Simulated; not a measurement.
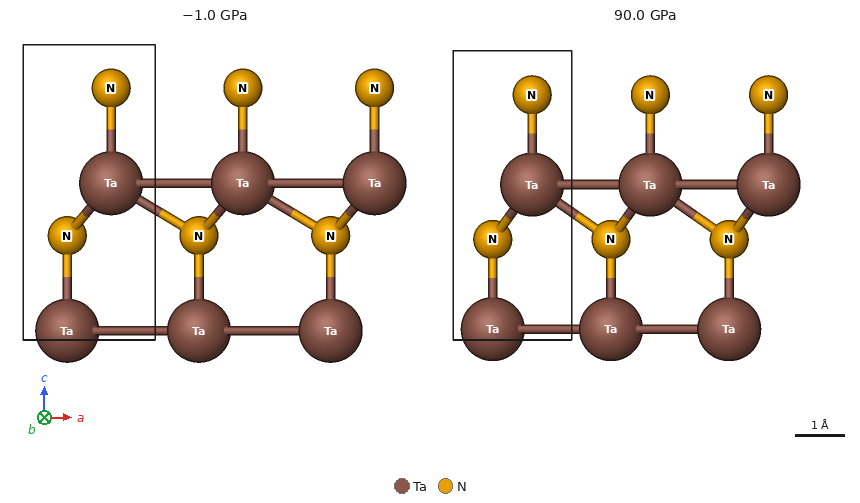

Solid TaN (set up in P6_3mc), relaxed (cell and atoms) at several target pressures. The picture shows the first and the last member. The picture is a ball-and-stick view of the cell of the calculation, repeated 3 × 1 × 1 with one cell outlined, seen along the b axis.

Computed with an electronic-structure code: DFT r2SCAN, scalar-relativistic, plane waves, PAW. Settings: plane-wave cutoff 500 eV; k-point mesh 18 × 18 × 8; occupations gaussian; smearing width 0.1 eV; no spin polarisation; cell and atoms relaxed; force threshold 0.008 eV/Å.

```
pressure (GPa)  volume (Å³/atom)  a (Å)  c (Å)
          −1.0            12.999  3.140  6.091
           0.0            12.948  3.134  6.087
           1.0            12.898  3.130  6.082
           4.0            12.751  3.113  6.076
          12.0                 ?      ?      ?
          25.0            11.905  3.019  6.033
          50.0            11.155  2.930  6.000
          90.0            10.266  2.818  5.971
```

One row is withheld. What does the calculation give there?

Answer. Murnaghan's form V = V₀(1 + B′P/B₀)^(−1/B′), with V₀ = 12.948 Å³ from the row at zero pressure, fits the other rows with B₀ = 260 GPa and B′ = 3.26 (largest miss 0.004 Å³). At 12.0 GPa it gives 12.948 × (1 + 3.26 × 12.0/260)^(−1/3.26) = 12.403 Å³ per atom. The calculation gives 12.396 Å³/atom (a = 3.074 Å, c = 6.057 Å). The estimate is 0.007 Å³/atom too high. From the first member to the last: Ta–Ta 3.140 → 2.818 Å, Ta–Ta 3.544 → 3.400 Å, N–Ta 2.111 → 1.983 Å.

The whole series:

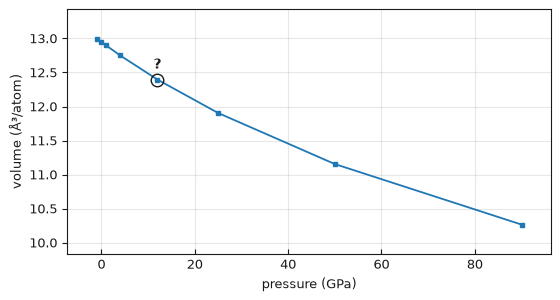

Time and hardware: 8 of the runs behind this (inputs of 4 atoms) took 61 s to 3.6 min of wall time each (median 2.8 min), on one thread of AMD EPYC 9R45 (Zen 5) or Arm Neoverse V2. For example: r2SCAN cell relaxation, 61 s. Launch command: `dft run input.yaml --threads 1 --pin off --max-ram 2560MiB --backend cpu --events-out ev --progress --plain --runs-dir out`. The hosts were shared, and the program was a development build.
